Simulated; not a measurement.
Band-structure calculation of MgCdTe₂ (part 2 of 2)

MgCdTe₂ (P-4m2, 4 atoms in the cell); DFT, HSE06, plane waves, PAW, no spin polarisation; cutoff 420 eV, 4×4×4 k-mesh, fixed occupations. The structure derives from a Materials Project entry. The geometry comes from this level: r2SCAN (a point of a series of strains). It belongs to a series of runs on one base structure; here: biaxial_xy strain -3.5%.

Geometry of the input (Å; fractional positions):
```
4.4534  0.0000  0.0000
0.0000  4.4534  0.0000
0.0000  0.0000  6.4856
Mg 0.5000  0.5000  0.5000
Cd 0.0000  0.0000  0.0000
Te 0.0000  0.5000  0.2563
Te 0.5000  0.0000  0.7437
```

### Output, continued
```
  k-point 1: bands = ["-101.0937", "-74.3105", "-60.8142", "-60.8142", "-60.8096", "-39.2027", "-39.2027", "-39.2003", "-31.8521", "-31.8521", "-31.8457", "-31.8454", "-31.8178", "-31.8178", "-31.8146", "-31.8142", "-31.8078", "-31.8074", "-5.8056", "-5.2730", "-3.3273", "-3.3273", "-3.1777", "-3.1080", "-2.9993", "2.1847", "4.4830", "4.4830", "4.9531", "5.7268", "5.7268", "9.4245", "9.9243", "10.3818", "11.3545", "12.5409"]
  k-point 2: bands = ["-101.0937", "-74.3105", "-60.8142", "-60.8142", "-60.8096", "-39.2027", "-39.2027", "-39.2003", "-31.8521", "-31.8521", "-31.8456", "-31.8455", "-31.8178", "-31.8178", "-31.8145", "-31.8144", "-31.8077", "-31.8074", "-5.6214", "-5.4536", "-3.3287", "-3.3287", "-3.1728", "-3.1081", "-3.0991", "3.0195", "3.8503", "4.8251", "4.8251", "5.2644", "5.2644", "10.2527", "10.4235", "10.6274", "10.8476", "13.3831"]
  k-point 17: bands = ["-101.0937", "-74.3105", "-60.8141", "-60.8141", "-60.8096", "-39.2030", "-39.2030", "-39.2003", "-31.8524", "-31.8523", "-31.8446", "-31.8446", "-31.8188", "-31.8179", "-31.8146", "-31.8146", "-31.8066", "-31.8066", "-5.1642", "-5.1642", "-3.2164", "-3.1971", "-3.1334", "-2.7387", "-2.7387", "1.8630", "2.4833", "3.3833", "3.6750", "3.9120", "3.9120", "11.2702", "11.2702", "11.6172", "12.4166", "12.7523"]
```

### File bands.tsv
```
# k_distance	band_0	band_1	band_2	band_3	band_4	band_5	band_6	band_7	band_8	band_9	band_10	band_11	band_12	band_13	band_14	band_15	band_16	band_17	band_18	band_19	band_20	band_21	band_22	band_23	band_24	band_25	band_26	band_27	band_28	band_29	band_30	band_31	band_32	band_33	band_34	band_35
# fermi_ev = 6.040211
# lock_threshold_ev = 1e-6
# [0, 0, 0] at k_distance = 0.000000
# [0, 0.5, 0] at k_distance = 0.705443
# [0.5, 0.5, 0] at k_distance = 1.410885
# [0, 0, 0.5] at k_distance = 2.519909
# [0, 0.5, 0.5] at k_distance = 3.225352
# [0.5, 0.5, 0.5] at k_distance = 3.930795
# levels_relative_to = fermi_ev
# free_energy_ev = -24153.994316
# largest_residual_norms_ev = 2.234e-4 8.604e-5 5.417e-5 5.772e-5 5.783e-5 1.500e-4 1.824e-4 1.626e-4 8.873e-5 9.379e-5 4.521e-4 2.980e-4 5.138e-5 5.960e-5 8.028e-5 5.795e-5 4.640e-4 2.405e-4 5.484e-4 5.641e-4 1.871e-3 2.028e-3 2.039e-3 2.703e-3 1.340e-3 9.546e-4 9.695e-4 1.002e-3 1.004e-3 6.751e-4 1.218e-3 1.142e-3 1.020e-3 1.317e-3 1.473e-3 1.181e-3
0.000000	-107.133915	-80.350683	-66.854447	-66.854447	-66.849798	-45.242894	-45.242894	-45.240473	-37.892304	-37.892304	-37.885987	-37.885533	-37.858029	-37.858029	-37.854913	-37.854359	-37.848026	-37.847577	-11.945954	-11.218098	-9.366176	-9.366176	-9.219649	-9.148278	-8.933820	-4.321422	-1.738469	-1.738469	-0.170847	0.000000	0.000000	2.550274	3.459674	4.100133	5.926896	5.926896
0.705443	-107.133894	-80.350675	-66.854432	-66.854282	-66.849796	-45.243180	-45.242888	-45.240490	-37.892534	-37.892320	-37.885575	-37.885002	-37.858540	-37.858066	-37.854712	-37.854676	-37.847657	-37.846981	-11.424294	-11.336712	-9.356328	-9.251651	-9.184570	-9.057023	-8.917169	-3.920899	-3.290936	-2.269589	-2.202764	-0.837701	-0.535069	4.623451	4.953785	6.291500	6.441416	6.755346
1.410885	-107.133888	-80.350665	-66.854281	-66.854281	-66.849772	-45.243174	-45.243174	-45.240506	-37.893251	-37.891827	-37.884842	-37.884842	-37.859437	-37.857684	-37.854803	-37.854803	-37.846852	-37.846852	-11.200011	-11.200011	-9.255390	-9.241076	-9.178762	-8.806448	-8.806448	-4.500234	-3.769454	-1.912129	-1.846033	-1.823346	-1.823346	3.153877	3.250850	3.250850	4.376987	10.625764
2.519909	-107.133909	-80.350682	-66.854446	-66.854446	-66.849793	-45.242896	-45.242896	-45.240474	-37.892300	-37.892300	-37.885850	-37.885663	-37.858036	-37.858036	-37.854698	-37.854591	-37.847954	-37.847642	-11.661604	-11.493795	-9.368864	-9.368864	-9.213003	-9.148301	-9.139352	-3.020739	-2.189880	-1.215109	-1.215109	-0.775806	-0.775806	4.212467	4.383315	4.587165	4.807391	7.342895
3.225352	-107.133893	-80.350674	-66.854442	-66.854276	-66.849799	-45.243180	-45.242888	-45.240490	-37.892517	-37.892316	-37.885581	-37.885015	-37.858516	-37.858088	-37.854691	-37.854679	-37.847664	-37.846987	-11.426929	-11.319763	-9.357824	-9.231330	-9.184294	-9.058450	-8.859623	-4.642555	-4.170617	-0.894475	-0.827501	-0.734522	-0.476821	2.947522	3.888371	5.900625	6.087517	6.341019
3.930795	-107.133898	-80.350667	-66.854278	-66.854278	-66.849794	-45.243173	-45.243173	-45.240502	-37.892579	-37.892503	-37.884841	-37.884841	-37.858985	-37.858134	-37.854796	-37.854796	-37.846855	-37.846855	-11.204393	-11.204393	-9.256608	-9.237281	-9.173586	-8.778960	-8.778960	-4.177189	-3.556956	-2.656918	-2.365219	-2.128237	-2.128237	5.229942	5.229942	5.577038	6.376377	6.712124
```

### File rho_z.tsv
```
# z_ang	rho[e/angstrom^3]
# format = dft-planar-average/11
# lattice	4.453363580	0.000000000	0.000000000
# lattice	0.000000000	4.453363580	0.000000000
# lattice	0.000000000	0.000000000	6.485644081
# sites	4
# site	12	2.226681790	2.226681790	3.242822040
# site	48	0.000000000	0.000000000	0.000000000
# site	52	0.000000000	2.226681790	1.662498995
# site	52	2.226681790	0.000000000	4.823145085
0.000000	1.078003e0
0.144125	9.972360e-1
0.288251	7.943127e-1
0.432376	5.580944e-1
0.576502	3.688817e-1
0.720627	2.604317e-1
0.864753	2.246192e-1
1.008878	2.526913e-1
1.153003	3.495798e-1
1.297129	5.022328e-1
1.441254	6.629989e-1
1.585380	7.679650e-1
1.729505	7.710872e-1
1.873631	6.702154e-1
2.017756	5.081047e-1
2.161881	3.467067e-1
2.306007	2.324782e-1
2.450132	1.736259e-1
2.594258	1.542808e-1
2.738383	1.873189e-1
2.882508	3.151833e-1
3.026634	5.212270e-1
3.170759	6.871073e-1
3.314885	6.871073e-1
3.459010	5.212270e-1
3.603136	3.151833e-1
3.747261	1.873189e-1
3.891386	1.542808e-1
4.035512	1.736259e-1
4.179637	2.324782e-1
4.323763	3.467067e-1
4.467888	5.081047e-1
4.612014	6.702154e-1
4.756139	7.710872e-1
4.900264	7.679650e-1
5.044390	6.629989e-1
5.188515	5.022328e-1
5.332641	3.495798e-1
5.476766	2.526913e-1
5.620892	2.246192e-1
5.765017	2.604317e-1
5.909142	3.688817e-1
6.053268	5.580944e-1
6.197393	7.943127e-1
6.341519	9.972360e-1
```

### File v_z.tsv
```
# z_ang	v_es[eV]	v_tot[eV]
# format = dft-planar-average/11
# xc	hse06
# density_cutoff_ev	1680
# datasets	Mg=:simpson_from_first_knot:soft:fock:shift=0	Cd=:simpson_from_first_knot:soft:fock:shift=0	Te=:simpson_from_first_knot:soft:fock:shift=0
# lattice	4.453363580	0.000000000	0.000000000
# lattice	0.000000000	4.453363580	0.000000000
# lattice	0.000000000	0.000000000	6.485644081
# sites	4
# site	12	2.226681790	2.226681790	3.242822040
# site	48	0.000000000	0.000000000	0.000000000
# site	52	0.000000000	2.226681790	1.662498995
# site	52	2.226681790	0.000000000	4.823145085
0.000000	5.102809e0	-2.454071e0
0.144125	5.189758e0	-2.330264e0
0.288251	5.408372e0	-2.015280e0
0.432376	5.672782e0	-1.623058e0
0.576502	5.850251e0	-1.321698e0
0.720627	5.805628e0	-1.266711e0
0.864753	5.733152e0	-1.287670e0
1.008878	5.927138e0	-1.128921e0
1.153003	6.466517e0	-7.240124e-1
1.297129	7.324243e0	-2.819325e-2
1.441254	8.271651e0	7.968655e-1
1.585380	8.900204e0	1.372782e0
1.729505	8.893882e0	1.379005e0
1.873631	8.241745e0	8.075809e-1
2.017756	7.254333e0	-2.567849e-2
2.161881	6.351577e0	-7.092499e-1
2.306007	5.855317e0	-9.284561e-1
2.450132	5.842206e0	-7.156550e-1
2.594258	6.011514e0	-4.190488e-1
2.738383	5.836457e0	-5.402807e-1
2.882508	5.136348e0	-1.219116e0
3.026634	4.312540e0	-2.034832e0
3.170759	3.790943e0	-2.556418e0
3.314885	3.790943e0	-2.556418e0
3.459010	4.312540e0	-2.034832e0
3.603136	5.136348e0	-1.219116e0
3.747261	5.836457e0	-5.402807e-1
3.891386	6.011514e0	-4.190488e-1
4.035512	5.842206e0	-7.156550e-1
4.179637	5.855317e0	-9.284561e-1
4.323763	6.351577e0	-7.092499e-1
4.467888	7.254333e0	-2.567849e-2
4.612014	8.241745e0	8.075809e-1
4.756139	8.893882e0	1.379005e0
4.900264	8.900204e0	1.372782e0
5.044390	8.271651e0	7.968655e-1
5.188515	7.324243e0	-2.819325e-2
5.332641	6.466517e0	-7.240124e-1
5.476766	5.927138e0	-1.128921e0
5.620892	5.733152e0	-1.287670e0
5.765017	5.805628e0	-1.266711e0
5.909142	5.850251e0	-1.321698e0
6.053268	5.672782e0	-1.623058e0
6.197393	5.408372e0	-2.015280e0
6.341519	5.189758e0	-2.330264e0
```

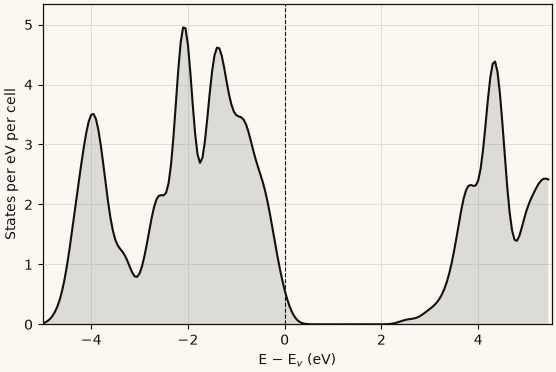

*Density of states (the curve is built from the levels of the k mesh with Gaussians 0.4 eV wide, which also blur the band edges), with energies from the valence-band top.*

There is a gap of 2.55 eV on the k-point mesh. Small ripples come from the finite k-point mesh.

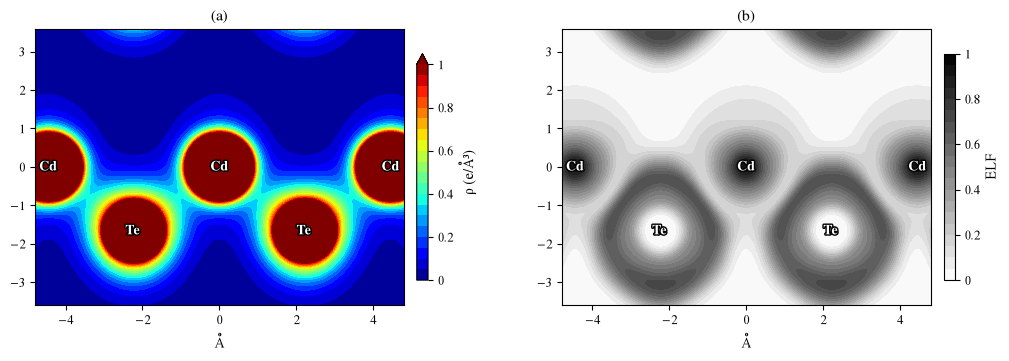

*(a) valence electron density; (b) ELF on the (010) plane of the conventional cell.*

Atoms in the plane: Cd and Te. Cd–Te (2.78 Å): ρ is about 0.37 e/Å³ halfway; the ELF peaks at about 0.65 in the valence shell of Te, 1.2 Å from its nucleus, and drops to about 0.15 between the two atoms. Away from the nuclei the density in this plane falls to 0.007 e/Å³ at its lowest. The strong features right at Cd lie inside the PAW spheres (semicore, d or f shells) and say nothing about bonding. In a PAW calculation such maps are meaningful between the atoms, not at the nuclei.

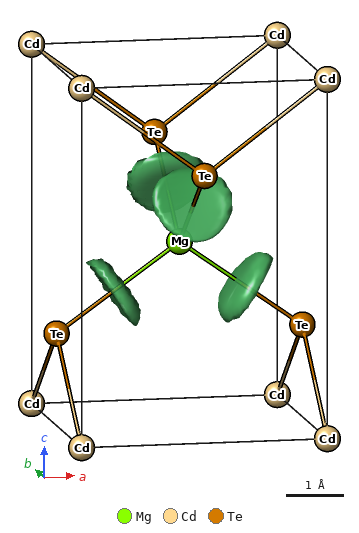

*Isosurface of the electron localisation function at 0.8 (green), seen slightly off an axis. Only the valence region is drawn (cores and ρ < 0.01 e/Å³ removed). Sticks mark near contacts. The outline is the cell set on symmetry axes.*

Profiles from the grid: Mg–Te (2.73 Å): the ELF is about 0.85 at the midpoint. Cd–Te (2.78 Å): the ELF peaks at about 0.65 in the valence shell of Te, 1.2 Å from its nucleus, and drops to about 0.15 between the two atoms.

Cost: the HSE06 single point behind this (4 atoms in its input) took 86 s of wall time on 4 threads of Arm Neoverse V1, with a peak memory of 2.8 GiB. Launch command: `dft run input.yaml --threads 4 --pin off --max-ram 4608MiB --backend cpu --events-out ev --progress --plain --runs-dir out`. The host was shared, and the program was a development build.
